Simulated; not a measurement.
**BaTiO3: a failed or faulty run and its cure**

System: BaTiO3 (5 atoms in the cell).
Method of run 1: DFT, PBE, plane waves, PAW, no spin polarisation.

The structure derives from an entry of the Crystallography Open Database. Some settings of this run were made unusual or wrong on purpose. Text and figures count atoms from 1; the logs count them from 0 in places.

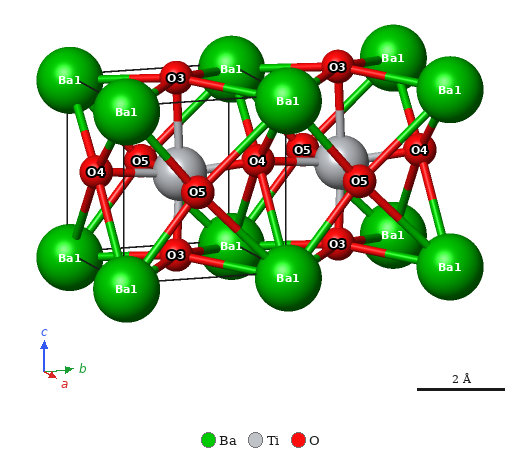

Fig. 1: The input geometry (ball-and-stick view of the cell of the calculation, repeated 1 × 2 × 1, seen slightly off an axis; atoms are numbered from 1 in the order of the input).

**Input file, run 1**
```yaml
crystal:
  lattice:
    - [3.9853536568, 0.0, 0.0]
    - [0.0, 3.9853536568, 0.0]
    - [0.0, 0.0, 4.2018072328]
  atoms:
    - { symbol: Ba, position: [0.0159532493, 0.0113726528, 0.9695169683] }
    - { symbol: Ti, position: [0.4669206082, 0.5328051803, 0.4911769924] }
    - { symbol: O, position: [0.4991361352, 0.5001896337, 0.0403711355] }
    - { symbol: O, position: [0.5265222225, -0.0045164896, 0.543969038] }
    - { symbol: O, position: [-0.0085322152, 0.4601490227, 0.4829658659] }
basis:
  ecutwfc: 420
kpoints:
  mp_grid: { grid: [1, 1, 1] }
hamiltonian:
  xc: pbe
scf:
  occupations: { method: gaussian, width: 0.05 }
  max_iter: 60
output:
  forces: true
  eigenvalues: true
  stress: true
```

Command:
```bash
dft run input.yaml --threads 1 --pin off --max-ram 2560MiB --backend cpu --events-out ev --progress --plain --runs-dir out
```

Hardware: 1 thread of Intel Xeon (Sapphire Rapids), 192 GiB of memory available, shared host.

**Output, shortened to warnings, some set-up lines, iterations and results (run 1)**
```
Basis set: ecut = 420 eV, 1303 PW (Γ), exchange–correlation on 54×54×60 points (8 copies of the dense FFT grid, shifted against one another)
Symmetry: 1 space group operations
k-points: 1
Initial density: superposition of atomic densities (neutral atoms: chi_scale 0, normalization atom), corrected by the library's trained network
[...]
SCF iter   1: F=—  HF=-10149.457642 eV  |F-HF|=—  |Δ(HF+E_count)|=         —  Δρ=6.02e-2  dr2=2.34e0  ethr=1.77e-3  ⟨swp⟩=6.0  Hψ=125  notcnv=0
SCF iter   2: F=—  HF=-10149.025670 eV  |F-HF|=—  |Δ(HF+E_count)|=   4.32e-1  Δρ=2.62e-2  dr2=5.08e-1  ethr=1.77e-3  ⟨swp⟩=2.0  Hψ=46  notcnv=0  defer=1
SCF iter   3: F=—  HF=-10148.953059 eV  |F-HF|=—  |Δ(HF+E_count)|=   7.26e-2  Δρ=7.10e-3  dr2=3.37e-2  ethr=1.27e-3  ⟨swp⟩=3.0  Hψ=42  notcnv=0  defer=1
SCF iter   4: F=—  HF=-10148.955301 eV  |F-HF|=—  |Δ(HF+E_count)|=   2.24e-3  Δρ=1.50e-3  dr2=1.15e-3  ethr=8.43e-5  ⟨swp⟩=3.0  Hψ=43  notcnv=0  defer=1
SCF iter   5: F=—  HF=-10148.955783 eV  |F-HF|=—  |Δ(HF+E_count)|=   4.82e-4  Δρ=3.71e-4  dr2=6.80e-5  ethr=2.87e-6  ⟨swp⟩=2.0  Hψ=37  notcnv=0
SCF iter   6: F=—  HF=-10148.956382 eV  |F-HF|=—  |Δ(HF+E_count)|=   5.99e-4  Δρ=9.58e-5  dr2=5.20e-6  ethr=1.70e-7  ⟨swp⟩=2.0  Hψ=44  notcnv=0
SCF iter   7: F=—  HF=-10148.956385 eV  |F-HF|=—  |Δ(HF+E_count)|=   2.69e-6  Δρ=2.11e-5  dr2=3.25e-7  ethr=1.30e-8  ⟨swp⟩=2.0  Hψ=41  notcnv=0
SCF iter   8: F=-10148.956385 eV  HF=-10148.956385 eV  |F-HF|=2.18e-9  |Δ(HF+E_count)|=   1.68e-7  Δρ=5.95e-6  dr2=1.88e-8  ethr=2.50e-10  ⟨swp⟩=6.0  Hψ=106  notcnv=0
SCF 1 converged in 8 iterations: F = -10148.956385 eV  dr2 = 1.88e-8
SCF converged after 8 iterations
Free energy (F): -10148.956385 eV
Harris-Foulkes:  -10148.956385 eV  (|F-HF|=2.18e-9)
Internal energy: -10148.956385 eV  (E = F + TS)
E sigma→0 (E₀):  -10148.956385 eV
Fermi energy:    11.074337 eV
--- Per-component energies (eV) ---
  E_band       = -135.072122
  E_kinetic    = 985.638900
  E_local      = -2189.145847  (includes V_loc(G=0)·N_el)
  E_nonlocal   = 206.970290
  E_hartree    = 859.460219
  E_xc         = -491.564848
  E_vxc        = -545.931566  (∫ρ·V_xc dr)
  E_paw        = -6747.359037  (= ΣΔE_a)
  E_vpaw       = -311.529017  (= ΣTr[D̂ρ^β])
  E_aug_tail   = 0.007711  (compensation charges beyond the density's cutoff)
  E_ewald      = -2772.963773
  E_smearing   = -0.000000  (= −TS)
  E_closure    = -0.000000  (closes the sum)
  Σ components = -10148.956385   (vs F -10148.956385, Δ=0.00e0)
--- Forces (eV/Å), atoms counted from 1 ---
  atom   1  Ba    -0.13072144     1.64536337    -2.24205410
  atom   2  Ti    -8.99341268    10.77526458   -11.39947685
  atom   3  O      1.72263243    -1.26935189     6.50718210
  atom   4  O      2.33292917    -5.29917090     5.99047211
  atom   5  O      5.06857565    -5.85219477     1.14372419
  max |Σ_I F_I| component: 1.53e-4 eV/Å
--- Stress (GPa, compression-positive) ---
       30.661607      -6.584970      -0.743528
       -6.584969      34.090321      -4.870486
       -0.743525      -4.870490      24.072806
  P = ⅓ Tr σ = 29.6082 GPa (296.082 kbar)
```

> What went wrong, and how is the input to be mended?

This input holds a deliberate fault: one k-point for a small cell (`kpoints.mp_grid.grid`). One point cannot sample the zone of a small cell. The run converged all the same; its numbers are those of the faulty input and shouldn't be used.

A run of the same system that converges differs from this input as follows (lines with − go, lines with + come):
```diff
-  mp_grid: { grid: [1, 1, 1] }
+  mp_grid: { grid: [6, 6, 6] }
-  max_iter: 60
```

**Output, shortened to warnings, some set-up lines, iterations and results (run 2)**
```
Basis set: ecut = 420 eV, 1303 PW (Γ), exchange–correlation on 54×54×60 points (8 copies of the dense FFT grid, shifted against one another)
Symmetry: 1 space group operations
k-points: 112 of 216 (time reversal used)
Initial density: superposition of atomic densities (neutral atoms: chi_scale 0, normalization atom), corrected by the library's trained network
[...]
SCF iter   1: F=—  HF=-10159.233864 eV  |F-HF|=—  |Δ(HF+E_count)|=         —  Δρ=1.71e-3  dr2=1.45e-3  ethr=1.77e-3  ⟨swp⟩=6.1  Hψ=14011  notcnv=0
SCF iter   2: F=—  HF=-10159.234295 eV  |F-HF|=—  |Δ(HF+E_count)|=   4.30e-4  Δρ=8.67e-4  dr2=3.68e-4  ethr=3.62e-6  ⟨swp⟩=2.1  Hψ=5584  notcnv=0
SCF iter   3: F=—  HF=-10159.234516 eV  |F-HF|=—  |Δ(HF+E_count)|=   2.21e-4  Δρ=1.26e-4  dr2=1.38e-5  ethr=9.21e-7  ⟨swp⟩=2.8  Hψ=4861  notcnv=0
SCF iter   4: F=—  HF=-10159.234648 eV  |F-HF|=—  |Δ(HF+E_count)|=   1.33e-4  Δρ=4.21e-5  dr2=1.07e-6  ethr=3.45e-8  ⟨swp⟩=2.0  Hψ=4842  notcnv=0
SCF iter   5: F=—  HF=-10159.234649 eV  |F-HF|=—  |Δ(HF+E_count)|=   2.38e-7  Δρ=1.82e-5  dr2=2.03e-7  ethr=2.68e-9  ⟨swp⟩=2.3  Hψ=4535  notcnv=0
SCF iter   6: F=-10159.234649 eV  HF=-10159.234649 eV  |F-HF|=2.14e-9  |Δ(HF+E_count)|=   3.91e-9  Δρ=4.81e-6  dr2=1.60e-8  ethr=2.50e-10  ⟨swp⟩=6.0  Hψ=12579  notcnv=0
SCF 1 converged in 6 iterations: F = -10159.234649 eV  dr2 = 1.60e-8
SCF converged after 6 iterations
Free energy (F): -10159.234649 eV
Harris-Foulkes:  -10159.234649 eV  (|F-HF|=2.14e-9)
Internal energy: -10159.234649 eV  (E = F + TS)
E sigma→0 (E₀):  -10159.234649 eV
Fermi energy:    10.859159 eV
--- Per-component energies (eV) ---
  E_band       = -161.412909
  E_kinetic    = 968.495844
  E_local      = -2167.241903  (includes V_loc(G=0)·N_el)
  E_nonlocal   = 204.090674
  E_hartree    = 843.847559
  E_xc         = -490.845765
  E_vxc        = -545.261844  (∫ρ·V_xc dr)
  E_paw        = -6744.624650  (= ΣΔE_a)
  E_vpaw       = -309.202763  (= ΣTr[D̂ρ^β])
  E_aug_tail   = 0.007367  (compensation charges beyond the density's cutoff)
  E_ewald      = -2772.963773
  E_smearing   = -0.000000  (= −TS)
  E_closure    = -0.000000  (closes the sum)
  Σ components = -10159.234649   (vs F -10159.234649, Δ=0.00e0)
--- Forces (eV/Å), atoms counted from 1 ---
  atom   1  Ba    -0.68286046     0.10193707     0.85507850
  atom   2  Ti     0.76020411    -0.64660134    -1.27278785
  atom   3  O     -0.25329604     0.28559092    -0.03707131
  atom   4  O     -0.90553643    -0.70782951    -0.34429297
  atom   5  O      1.08149594     0.96688545     0.79908113
  max |Σ_I F_I| component: 1.74e-5 eV/Å
--- Stress (GPa, compression-positive) ---
        1.604252      -1.214217      -0.302747
       -1.214216       1.370618      -1.723347
       -0.302748      -1.723346      -2.311826
  P = ⅓ Tr σ = 0.2210 GPa (2.210 kbar)
```

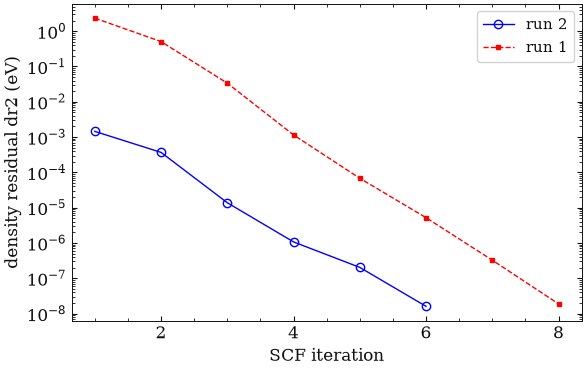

Fig. 2: Convergence of the two runs: density residual dr2 against the SCF iteration. Run 2 takes 6 iterations in all, and run 1 takes 8.

**The two runs side by side**

| quantity | run 1 | run 2 |
| --- | --- | --- |
| outcome | converged | converged |
| free energy per atom (eV) | −2029.7913 | −2031.8469 |
| gap on the mesh (eV) | 2.06 | 2.30 |
| pressure (GPa) | 29.61 | 0.22 |
| largest force (eV/Å) | 18.081 | 1.656 |
| SCF iterations | 8 | 6 |
| irreducible k-points | 1 | 112 |
| plane waves at Γ | 1303 | 1303 |
| wall time (shared host) | 0.75 s | 15 s |

The free energy of run 2 is 2055.7 meV per atom lower, which comes mainly from the change of mesh; a solver setting shouldn't move a converged energy. The gap on the mesh goes from 2.06 to 2.30 eV. The pressure goes from 29.61 to 0.22 GPa. The largest force goes from 18.081 to 1.656 eV/Å. The SCF takes 6 iterations against 8. The irreducible k-points go from 1 to 112.
